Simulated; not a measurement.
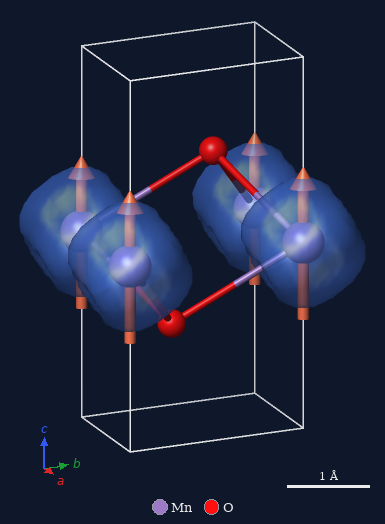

Figure. MnO2. Isosurface of the size of the magnetisation density at 0.4 e/Å³ (blue), with the spin moments of the magnetic sites as arrows; seen slightly off an axis.

Space group P-3m1; a cell that goes back to a database of computed crystals (as listed there, or changed since), not necessarily the ambient phase.

Theory: DFT, PBE, PAW with the program's default frozen-core files, fully relativistic files with spin-orbit coupling.

The density is the valence pseudo-density of a PAW calculation; it isn't the true density close to the nuclei.

```yaml
crystal:
  lattice:
    - [2.85658, 0.00000, 0.00000]
    - [-1.42829, 2.47387, 0.00000]
    - [0.00000, 0.00000, 4.60137]
  atoms:
    - { symbol: Mn, position: [0.00000, 0.00000, 0.50000] }
    - { symbol: O, position: [0.66667, 0.33333, 0.29371] }
    - { symbol: O, position: [0.33333, 0.66667, 0.70629] }
```

Question: Describe the magnetic structure.

Answer: Spin moments: Mn 2.7 μB. There is one magnetic site in the cell, along [0 0 1] of the cell.

Cost: the run behind this (3 atoms in its input) took 22 s of wall time on 2 threads of Arm Neoverse V1, with a peak memory of 0.48 GiB. Command: `dft run input.yaml --threads 2 --pin off --max-ram 6144MiB --backend cpu --events-out ev --progress --plain --runs-dir out`. The host was shared, and the program was a development build.
